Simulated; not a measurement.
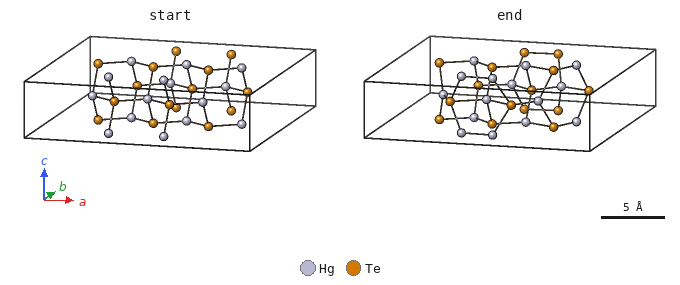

The structure of a wire of composition HgTe before (left) and after (right) a relaxation, at one scale.

Style: ball-and-stick. Shown: the cell of the calculation, with the vacuum cut short, slightly off an axis.

Case: wire along [1 1 0], 20 atoms a period.

Method: DFT PBEsol, scalar-relativistic, plane waves, PAW.

Input
```yaml
crystal:
  lattice:
    - [20.5, 0.0, 0.0]
    - [0.0, 20.7, 0.0]
    - [0.0, 0.0, 4.6028626454]
  atoms:
    - { symbol: Hg, position: [0.5561324713, 0.5393081569, 0.0], spin: 0.3 }
    - { symbol: Hg, position: [0.5561324713, 0.2248429019, 0.0], spin: 0.3 }
    - { symbol: Te, position: [0.5561324713, 0.6179244706, 0.5], spin: 0.3 }
    - { symbol: Te, position: [0.5561324713, 0.3034592156, 0.5], spin: 0.3 }
    - { symbol: Hg, position: [0.4438675287, 0.6965407844, 0.5], spin: 0.3 }
    - { symbol: Hg, position: [0.4438675287, 0.3820755294, 0.5], spin: 0.3 }
    - { symbol: Te, position: [0.2193376436, 0.4606918431, 0.0], spin: 0.3 }
    - { symbol: Te, position: [0.6683974139, 0.7751570981, 0.0], spin: 0.3 }
    - { symbol: Te, position: [0.6683974139, 0.4606918431, 0.0], spin: 0.3 }
    - { symbol: Hg, position: [0.2193376436, 0.3820755294, 0.5], spin: 0.3 }
    - { symbol: Hg, position: [0.6683974139, 0.6965407844, 0.5], spin: 0.3 }
    - { symbol: Hg, position: [0.6683974139, 0.3820755294, 0.5], spin: 0.3 }
    - { symbol: Te, position: [0.4438675287, 0.7751570981, 0.0], spin: 0.3 }
    - { symbol: Te, position: [0.4438675287, 0.4606918431, 0.0], spin: 0.3 }
    - { symbol: Hg, position: [0.3316025861, 0.5393081569, 0.0], spin: 0.3 }
    - { symbol: Hg, position: [0.3316025861, 0.2248429019, 0.0], spin: 0.3 }
    - { symbol: Hg, position: [0.7806623564, 0.5393081569, 0.0], spin: 0.3 }
    - { symbol: Te, position: [0.3316025861, 0.6179244706, 0.5], spin: 0.3 }
    - { symbol: Te, position: [0.3316025861, 0.3034592156, 0.5], spin: 0.3 }
    - { symbol: Te, position: [0.7806623564, 0.6179244706, 0.5], spin: 0.3 }
basis:
  ecutwfc: 420
kpoints:
  mp_grid: { grid: [1, 1, 12] }
hamiltonian:
  xc: pbesol
scf:
  occupations: { method: gaussian, width: 0.05 }
  lower_state_search: "off"
output:
  forces: true
  stress: true
  eigenvalues: true
  populations: true
  write_density: true
  write_potential: true
  elf: true
  volumetric_format: npy
magnetization:
  spin_polarized: true
relax:
  adjacent_minimum: "off"
  f_tol: 0.02
  max_steps: 45
  cell: { fix: [a, b, alpha, beta, gamma], stress_tol: 0.03 }
```

Launched with:
```bash
dft run input.yaml --threads 4 --pin off --max-ram 11264MiB --backend cpu --events-out ev --progress --plain --runs-dir out
```

Q: Summarise the run.

A: The run was cut off at its time limit before it had confirmed the relaxation, so the last structure need not be the relaxed one. After 19 geometry steps the energy has fallen by 4.202 eV per cell of the calculation. The largest force component goes from 1 to 0.11 eV/Å. The atom that moves furthest relative to the centre of the atoms is Hg2 (1.08 Å). Largest moves by element: Hg 1.08 Å, Te 1.06 Å. Along the periodic axis the drawn cell goes c 4.603 → 4.627 Å (+0.5 %). Near-neighbour distances that change, for instance: Hg2–Hg16 4.603 → 2.648 Å, Te8–Te13 4.603 → 2.767 Å, Hg6–Te19 2.819 → 3.021 Å, Te4–Hg6 2.819 → 2.988 Å. New bonds form, among them: Hg2–Hg16 (4.60 → 2.65 Å), Te8–Te13 (4.60 → 2.77 Å). Among the angles between lasting bonds that change: Hg6–Te19–Hg16 109.5° → 78.4°, Hg2–Te4–Hg6 109.5° → 79.8°, Hg1–Te9–Hg12 109.5° → 83.1°. The program noted that the starting moments weren't kept.

Timing: the PBEsol cell relaxation behind this (20 atoms in its input) was stopped at its time limit after 40 min of wall time on 4 threads of AMD EPYC 9R45 (Zen 5), with a peak memory of 9.2 GiB. The host was shared, so the time is rough. The program was a development build.
